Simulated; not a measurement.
## GeBr4: an electron-density study

Space group P2_1/c; not relaxed (largest force 0.6 eV/Å); the calculation finds a residual pressure of about 3 GPa at this fixed cell.

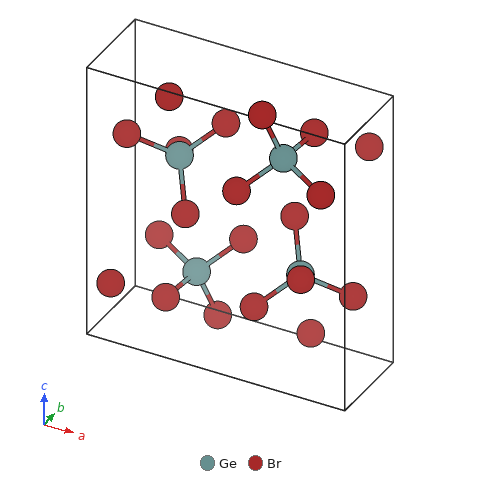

The conventional cell.

The calculation's input:

```
crystal:
  lattice:
    - [10.183, 0.0, 0.0]
    - [0.0, 6.779, 0.0]
    - [-2.2328573417, 0.0, 10.0468707612]
  atoms:
    - { symbol: Ge, position: [0.25184, 0.57409, 0.63885] }
    - { symbol: Ge, position: [0.74816, 0.07409, 0.86115] }
    - { symbol: Ge, position: [0.74816, 0.42591, 0.36115] }
    - { symbol: Ge, position: [0.25184, 0.92591, 0.13885] }
    - { symbol: Br, position: [0.30407, 0.41654, 0.46281] }
    - { symbol: Br, position: [0.69593, 0.91654, 0.03719] }
    - { symbol: Br, position: [0.69593, 0.58346, 0.53719] }
    - { symbol: Br, position: [0.30407, 0.08346, 0.96281] }
    - { symbol: Br, position: [0.4325, 0.56974, 0.81234] }
    - { symbol: Br, position: [0.5675, 0.06974, 0.68766] }
    - { symbol: Br, position: [0.5675, 0.43026, 0.18766] }
    - { symbol: Br, position: [0.4325, 0.93026, 0.31234] }
    - { symbol: Br, position: [0.07742, 0.41734, 0.69847] }
    - { symbol: Br, position: [0.92258, 0.91734, 0.80153] }
    - { symbol: Br, position: [0.92258, 0.58266, 0.30153] }
    - { symbol: Br, position: [0.07742, 0.08266, 0.19847] }
    - { symbol: Br, position: [0.19133, 0.88985, 0.58285] }
    - { symbol: Br, position: [0.80867, 0.38985, 0.91715] }
    - { symbol: Br, position: [0.80867, 0.11015, 0.41715] }
    - { symbol: Br, position: [0.19133, 0.61015, 0.08285] }
basis:
  ecutwfc: 420
  fft_grid_basis: typed
kpoints:
  mp_grid: { grid: [4, 4, 4] }
hamiltonian:
  xc: pbe
  pseudopotentials: { kind: paw }
scf:
  occupations: { method: gaussian, width: 0.05 }
output:
  forces: true
  stress: true
  eigenvalues: true
  bader: true
  write_density: true
  volumetric_format: npy
  elf: true
```

Run with:

```sh
dft run input.yaml --threads 4 --pin off --max-ram 8192MiB --backend cpu --events-out ev --progress --plain --runs-dir out
```

The picture shows the conventional cell (a = 10.18 Å, b = 6.78 Å, c = 10.29 Å, α = 90.00°, β = 102.53°, γ = 90.00°).

These are results of an electronic-structure code, DFT PBE, scalar-relativistic, plane waves, PAW, not measurements.

Core electrons are frozen (PAW), so the maps are meaningful between the atoms, not at the nuclei.

## 1. Bonding charge

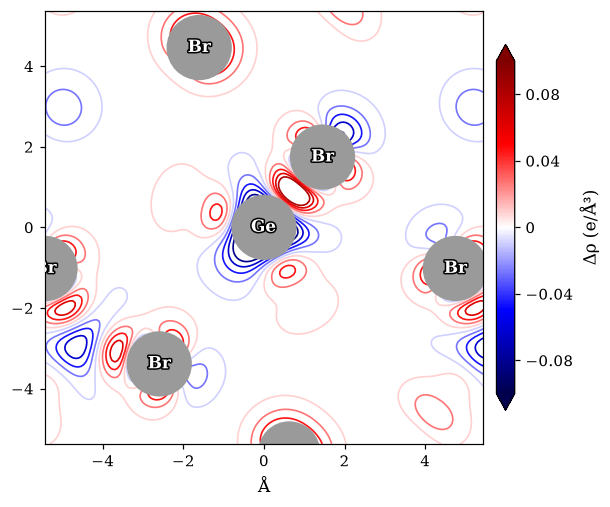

Deformation density (self-consistent density less superposed neutral spherical atoms): a map on the (010) plane of the conventional cell, with grey discs over the atomic cores. Cores are masked to 0.8 Å (Ge) and 0.8 Å (Br).

**Read the map: where is density gained and where lost?**

Br–Ge (2.26 Å): Δρ is +0.14 e/Å³ at the midpoint, where it peaks: bond charge of a polar bond.
- Over the whole cell, outside the masked cores, the largest gain, 0.14 e/Å³, lies 1.1 Å from a germanium nucleus and 1.2 Å from a bromine one, and the largest loss lies at the edge of the masked core of Ge.
- In all about 0.21 e an atom is rearranged against the free atoms.
- Bader charges: Ge +1.45 and Br −0.36 e.

## 2. One group of states

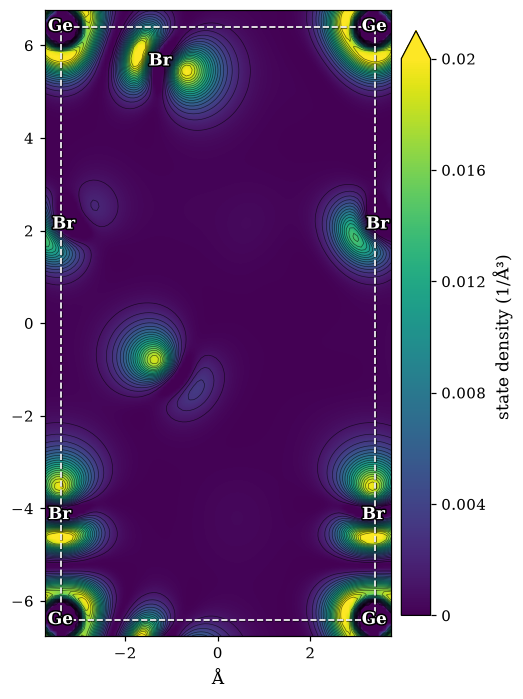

*Density of the Kohn–Sham states from +3.03 to +3.49 eV about the valence-band maximum (a separate group of bands), scaled to one electron a cell: a map on the (101̄) plane of the conventional cell.*

**Describe these states.**

Löwdin projections on the PAW files' atomic orbitals give Br 4p (60 %) and Ge 4s (35 %).
- In space (atomic cells sized by Bader volumes) the density divides as Br about 80 % and Ge about 20 %.
- It nearly vanishes midway along the shortest Br–Ge contact.
- The group holds 8 electrons when full, in the cell of the calculation (20 atoms).

## 3. Change of volume

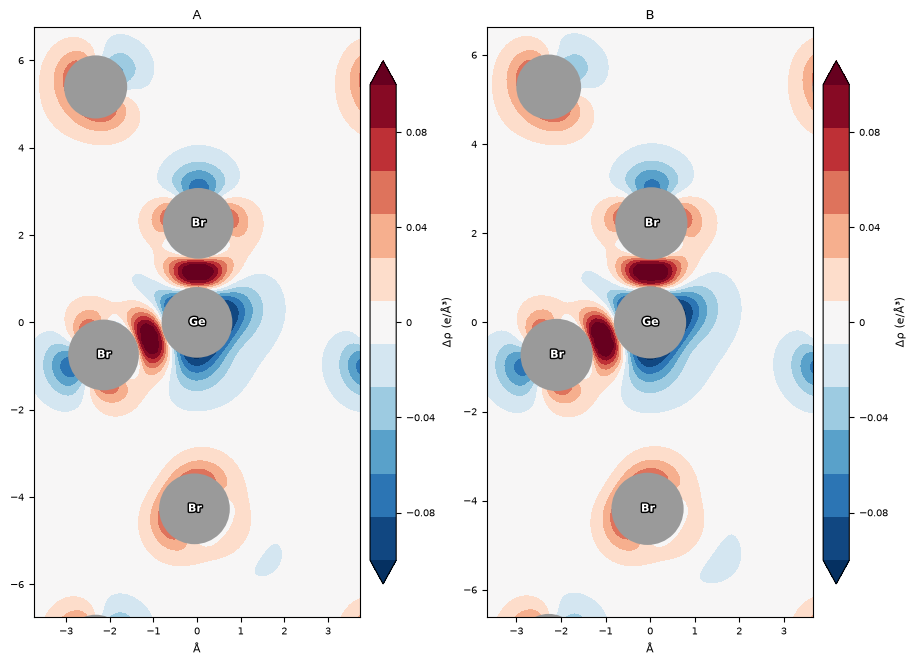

GeBr4: deformation density on the (101̄) plane of the conventional cell at two volumes, with the same fractional coordinates and one colour scale. Grey discs cover the cores. Panel B has 94 % of the volume of panel A.

**What changes between the database cell and the scaled one?**

From A to B, Br–Ge goes from 2.26 to 2.22 Å, and Δρ at its midpoint from +0.14 to +0.15 e/Å³.
- The pressure is 2.6 GPa in A and 5.4 GPa in B.
- Bader charges in A: Ge +1.45 and Br −0.36 e; in B: Ge +1.50 and Br −0.37 e.
- The rearranged charge is 0.21 e an atom in A and 0.21 e in B.
- The scaled cell isn't relaxed: forces reach 1.4 eV/Å.

## 4. Putting it together

Charge passes from Ge (Pauling electronegativity 2.01) to Br (2.96), the direction that the scale predicts; the Bader charges fall short of whole formal charges, as they usually do. The two pressures give a mean stiffness −ΔP/Δln V of about 46 GPa over this range, with the atoms held at their fractional positions.

Run times: 3.1 min (base cell), 87 s (state densities) and 3 min (scaled cell), on 4 threads of Arm Neoverse N1 (shared host).
